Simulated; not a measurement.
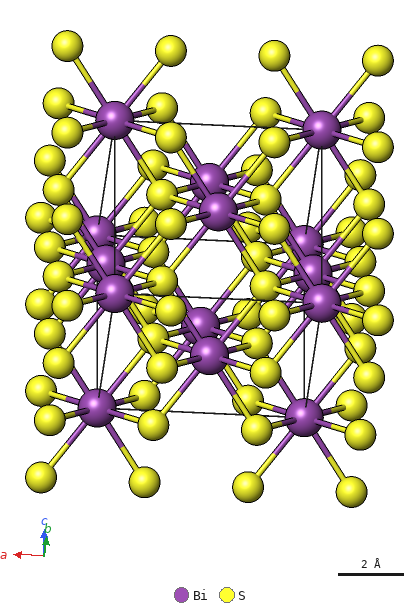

Reference structure: a symmetric starting cell of BiS2 (made from another compound by putting S in place of O). A ball-and-stick model of the conventional cell (4 times the calculation's cell), seen from a free direction. Lengths and directions refer to the drawn axes.

All numbers below come from DFT PBEsol, scalar-relativistic, plane waves, PAW. (plane-wave cutoff 420 eV; k-point mesh 12 × 12 × 12; occupations gaussian; smearing width 0.1 eV; no spin polarisation)

Now this is done to it. All lengths are scaled by −3.7 % (volume −10.6 %), the atoms keeping their fractional coordinates. No relaxation follows. The starting cell wasn't computed here and needn't be at equilibrium, so pressure and forces aren't due to the change alone.

Input
```yaml
crystal:
  lattice:
    - [0.0, 3.0983506398, 3.0983506398]
    - [3.0983506398, 0.0, 3.0983506398]
    - [3.0983506398, 3.0983506398, 0.0]
  atoms:
    - { symbol: Bi, position: [0.0, 0.0, 0.0] }
    - { symbol: S, position: [0.75, 0.75, 0.75] }
    - { symbol: S, position: [0.25, 0.25, 0.25] }
basis:
  ecutwfc: 420
kpoints:
  mp_grid: { grid: [12, 12, 12] }
hamiltonian:
  xc: pbesol
scf:
  occupations: { method: gaussian, width: 0.1 }
output:
  forces: true
  stress: true
  eigenvalues: true
```

Run as
```bash
dft run input.yaml --threads 1 --pin off --max-ram 1331MiB --backend cpu --events-out ev --progress --plain --runs-dir out
```

What does the calculation give for the changed structure?

Among the bonded contacts that change: Bi–S 2.785 → 2.683 Å. The space group stays Fm-3m (No. 225). The pressure is 21.4 GPa (not all of it need come from the change, since the unchanged cell can be under pressure at this level too). All forces vanish by symmetry.

The changed structure in the same view:

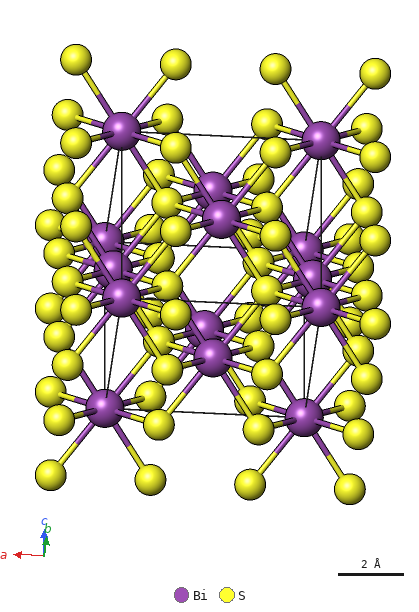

Timing: the PBEsol single point behind this (3 atoms in its input) took 12 s of wall time on one thread (processor not recorded). The program was a development build.
